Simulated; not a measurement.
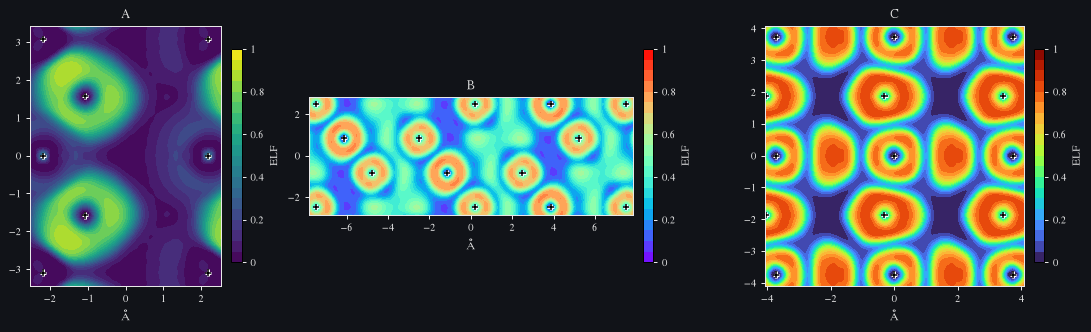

The electron localisation function of 3 systems, each on a plane through atoms (crosses mark nuclei in the plane).

All numbers below come from an electronic-structure code, DFT r2SCAN, scalar-relativistic, plane waves, PAW.

System 1: Ta₂O₅, the (001) plane of the conventional cell. Space group P2/m; a structure from a database of computed crystals, not necessarily the ambient phase; changed on purpose from its base cell (biaxial strain in the a-b plane, c and atoms relaxed: -3.0 %); computed pressure about 7 GPa in this cell.

```
Ta O
1.0
    -3.71388    0.00000    0.25687
     0.00000   -3.74217    0.00000
     1.39779    0.00000    6.51216
Ta O
2 5
Direct
  0.17809 0.00000 0.78308
  0.82191 0.00000 0.21692
  0.25727 0.50000 0.76863
  0.74273 0.50000 0.23137
  0.72317 0.00000 0.88243
  0.27683 0.00000 0.11757
  0.00000 0.00000 0.50000
```

System 2: Mo₂N, the (110) plane of the conventional cell. Space group R-3m; a cell that goes back to a database of computed crystals (as listed there, or changed since), not necessarily the ambient phase; computed without spin polarisation.

```
CELL_PARAMETERS angstrom
2.88057 0.00000 0.00000
-1.44029 2.49465 0.00000
0.00000 0.00000 14.97250
ATOMIC_POSITIONS crystal
Mo 0.00000 0.00000 0.24283
Mo 0.66667 0.33333 0.57617
Mo 0.33333 0.66667 0.90950
Mo 0.66667 0.33333 0.09050
Mo 0.33333 0.66667 0.42383
Mo 0.00000 0.00000 0.75717
N 0.00000 0.00000 0.00000
N 0.66667 0.33333 0.33333
N 0.33333 0.66667 0.66667
```

System 3: Al₃GaN₄, the (101̄) plane of the conventional cell. Space group P-43m; a cell that goes back to a database of computed crystals (as listed there, or changed since), not necessarily the ambient phase; computed pressure about 5 GPa in this cell.

```yaml
crystal:
  lattice:
    - [4.36718, 0.00000, 0.00000]
    - [0.00000, 4.36718, 0.00000]
    - [0.00000, 0.00000, 4.36718]
  atoms:
    - { symbol: Al, position: [0.50000, 0.50000, 0.00000] }
    - { symbol: Al, position: [0.50000, 0.00000, 0.50000] }
    - { symbol: Al, position: [0.00000, 0.50000, 0.50000] }
    - { symbol: Ga, position: [0.00000, 0.00000, 0.00000] }
    - { symbol: N, position: [0.74444, 0.74444, 0.25556] }
    - { symbol: N, position: [0.74444, 0.25556, 0.74444] }
    - { symbol: N, position: [0.25556, 0.74444, 0.74444] }
    - { symbol: N, position: [0.25556, 0.25556, 0.25556] }
```

> Which map belongs to which system?

Panel A is system 3, Al₃GaN₄: the plane holds Al, Ga and N. Al–N (1.88 Å): the ELF peaks at about 0.90 between the atoms, as expected for a polar covalent bond. Panel B is system 2, Mo₂N: the plane holds Mo and N. Mo–N (2.15 Å): the ELF peaks at about 0.80 in the valence shell of N, 0.6 Å from its nucleus, and is about 0.20 at the midpoint. Panel C is system 1, Ta₂O₅: the plane holds Ta and O. Ta–O (1.90 Å): the ELF peaks at about 0.80 in the valence shell of O, 0.5 Å from its nucleus, and drops to about 0.25 between the two atoms; no localised pair shows between them.

Timing: 3 timed runs behind this (inputs of 3 to 8 atoms) took 13 s to 5.3 min of wall time each, on 1 to 2 threads of Arm Neoverse V1 or Intel Xeon Platinum 8259CL (Skylake/Cascade Lake). Launch command of the longest: `dft run input.yaml --threads 2 --pin off --max-ram 5120MiB --backend cpu --events-out ev --progress --plain --runs-dir out`. The hosts were shared, so the times are rough. The program was a development build.
